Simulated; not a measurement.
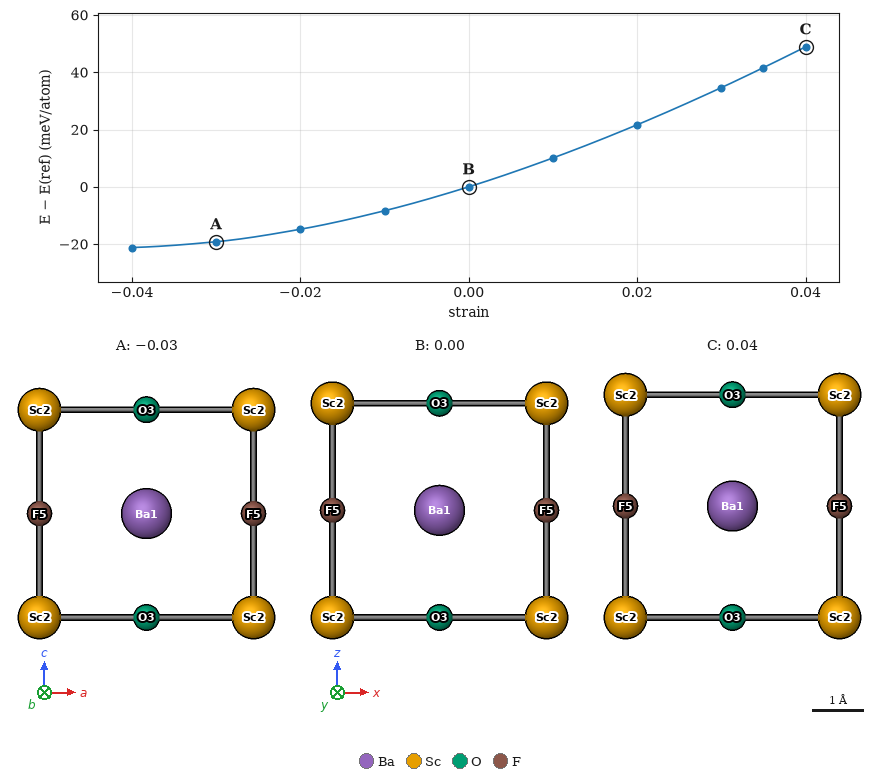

Energy scan for solid BaScO2F (P4/mmm), in which the cell is strained along z alone, with the atoms kept at their fractional coordinates. x, y and z are the Cartesian axes of the input. The lettered frames are marked on the plot. A ball-and-stick model of the cell of the calculation, seen along the b axis.

These are results of DFT LDA, scalar-relativistic, plane waves, PAW, not measurements. Set-up: plane-wave cutoff 420 eV; k-point mesh 6 × 6 × 6; occupations gaussian; smearing width 0.05 eV; no spin polarisation. Energies (free energies at the smearing named) are counted from the cell as listed in its source, which wasn't relaxed.

> What does the scan show?

Of the computed points the lowest is at the strain −0.04, −21.2 meV/atom. The energy is still falling at the end of the range, so the minimum along this coordinate lies there or beyond. At the ends of the scan the energy is −21.2 meV/atom (−0.04) and 48.9 meV/atom (0.04). The unrelaxed reference is under a pressure of −9.9 GPa, which tilts the curve. The distortion keeps the space group P4/mmm. At the strain −0.04 the cell of the drawing goes c 4.211 → 4.043 Å.

The computed points:

```tsv
strain	E − E(ref) (meV/atom)
−0.040	−21.2
−0.030	−19.2
−0.020	−14.8
−0.010	−8.4
0.000	0.0
0.010	10.1
0.020	21.7
0.030	34.6
0.035	41.6
0.040	48.9
```

Cost: 10 of the runs behind this (LDA single point; inputs of 5 atoms) took 4.9 to 6.7 s of wall time each (median 5.3 s), on one thread (processor not recorded). The program was a development build.
